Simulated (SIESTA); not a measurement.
## A series of single points on Sn

System: Sn (I4₁/amd, 2 atoms in the cell).
Method: Kohn-Sham DFT of a periodic cell, PBE, PseudoDojo 0.4 standard, converted to PSML, no spin polarisation (SIESTA 5.4.2).

The 7 runs differ only in the geometry, by an even scaling of the cell at fixed fractional positions. The structure derives from a Materials Project entry.

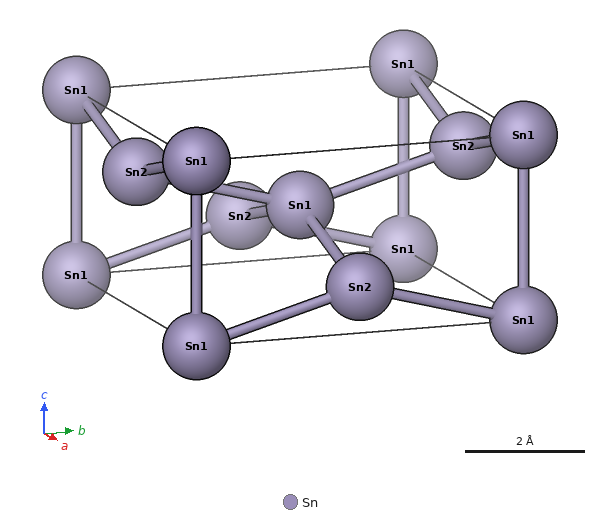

Figure 1. The structure of run 4 (ball-and-stick view of the cell 2 times as large as that of the calculation, set on its symmetry axes, seen slightly off an axis; atoms are numbered from 1 in the order of the input). An atom can appear more than once, as a periodic image.

## Input of run 4
```
SystemName                      Sn
SystemLabel                     Sn
NumberOfSpecies                 1
NumberOfAtoms                   2
%block ChemicalSpeciesLabel
  1  50 Sn
%endblock ChemicalSpeciesLabel

LatticeConstant                 1.0 Ang
%block LatticeVectors
    -2.9401404553     2.9401404553     1.5993019889
     2.9401404553    -2.9401404553     1.5993019889
     2.9401404553     2.9401404553    -1.5993019889
%endblock LatticeVectors
AtomicCoordinatesFormat         Fractional
%block AtomicCoordinatesAndAtomicSpecies
     0.0000000000     0.0000000000     0.0000000000  1  Sn
     0.7500000000     0.2500000000     0.5000000000  1  Sn
%endblock AtomicCoordinatesAndAtomicSpecies

%block kgrid.MonkhorstPack
    9   0   0  0.0
    0   9   0  0.0
    0   0   9  0.0
%endblock kgrid.MonkhorstPack
XC.Functional                   GGA
XC.Authors                      PBE
PAO.BasisSize                   TZDP
PAO.EnergyShift                 0.003 Ry
Mesh.Cutoff                     500 Ry
OccupationFunction              FD
ElectronicTemperature           0.05 eV
MaxSCFIterations                120
SCF.MustConverge                false
SCF.Mixer.Method                Pulay
SCF.Mixer.Weight                0.25
SCF.Mixer.History               8
SCF.DM.Tolerance                5.0e-05
SCF.H.Tolerance                 1.0e-03 eV
WriteForces                     true
Charge.Mulliken                 end
%block PAO.PolarizationScheme
  Sn non-perturbative
%endblock PAO.PolarizationScheme
%block PAO.Basis
  Sn 4
  n=5 0 3
    6.432 0.000 0.000
  n=5 1 3
    8.686 0.000 0.000
  n=4 2 2
    3.759 0.000
  n=5 2 2
    8.686 0.000
%endblock PAO.Basis
```

Command:
```bash
siesta Sn.fdf > Sn.out 2>&1
```

Run 6 differs from it as follows:
```diff
-    -2.9401404553     2.9401404553     1.5993019889
-     2.9401404553    -2.9401404553     1.5993019889
-     2.9401404553     2.9401404553    -1.5993019889
+    -2.9788309508     2.9788309508     1.6203478496
+     2.9788309508    -2.9788309508     1.6203478496
+     2.9788309508     2.9788309508    -1.6203478496
```

## Results, with one run withheld

```csv
run,volume per atom (Å³),"free energy per atom, from the lowest run given (meV)",pressure (GPa)
1,25.991,42.87,5.70
2,26.544,25.72,4.31
3,27.097,13.00,3.05
4,27.650,4.66,1.83
5,28.203,0.05,0.89
6,28.756,?,?
7,29.309,0.00,−0.84
```

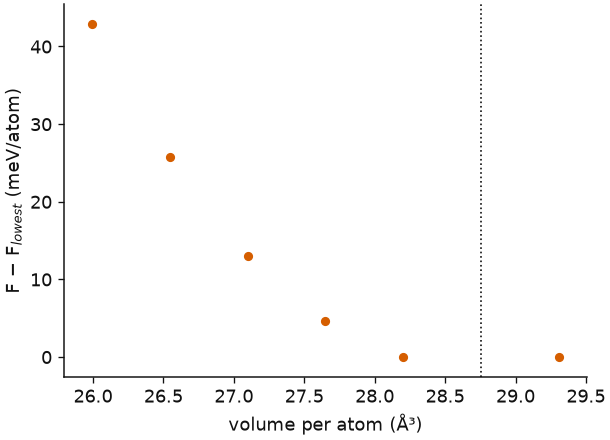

Figure 2. Free energy per atom of the runs given; the dotted line marks run 6.

Estimate the energy of run 6 from the others.

A cubic polynomial in V^(−2/3) (the Birch–Murnaghan form), fitted to the 6 runs given, misses them by at most 0.09 meV per atom. With x = V^(−2/3) − 0.10995 Å⁻², it reads F = 7.5765 + 5394.9 x + 8.2434e+05 x² + 5.1191e+06 x³ (meV per atom). At run 6 it gives −1.44 meV per atom, and the run itself gives −1.49. The slope of the fit gives a pressure −dF/dV of −0.02 GPa there, and the run prints 0.01 GPa. The fit has its minimum at 28.743 Å³ per atom, where V d²F/dV² gives 43.5 GPa. Cell shape and fractional positions are held, so this is the stiffness under even scaling; the relaxed bulk modulus wasn't computed.

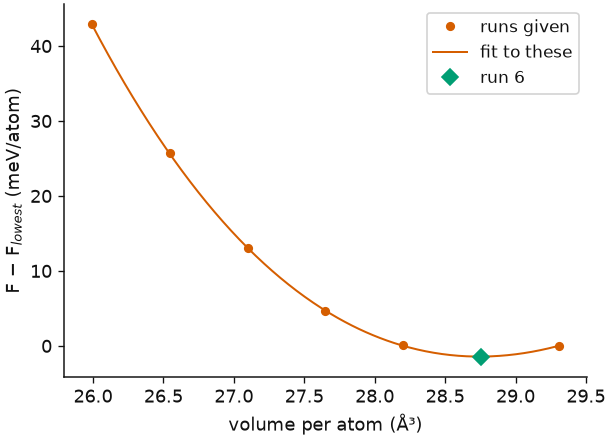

Figure 3. The fit and the withheld run.

## Some lines of the output (run 6)
```
[...]
outcell: Cell volume (Ang**3)        :     57.5122
stepf: Fermi-Dirac step function
siesta: Etot    =     -4288.270006
siesta: FreeEng =     -4288.277678
        iscf     Eharris(eV)        E_KS(eV)     FreeEng(eV)     dDmax    Ef(eV) dHmax(eV)
siesta: E_KS(eV) =            -4288.3779
siesta: E_KS - E_eggbox =     -4288.3779
siesta: Etot    =     -4288.377936
siesta: FreeEng =     -4288.385219
siesta:         Fermi =      -4.468460
siesta: Cell volume =         57.512198 Ang**3
    Orbital volume contribution        =           4.273299 eV
```

Notes: Points of doubt noted for this run: mulliken charges of long orbitals. With a small basis of atomic orbitals these values can differ much from converged plane-wave results.

Timing: 7 timed runs behind this (PBE single point; inputs of 2 atoms) took 2.1 to 2.5 min of wall time each (median 2.3 min), on one thread of Intel Xeon 6975P-C (Granite Rapids). The hosts were shared with other jobs, which can slow a run.
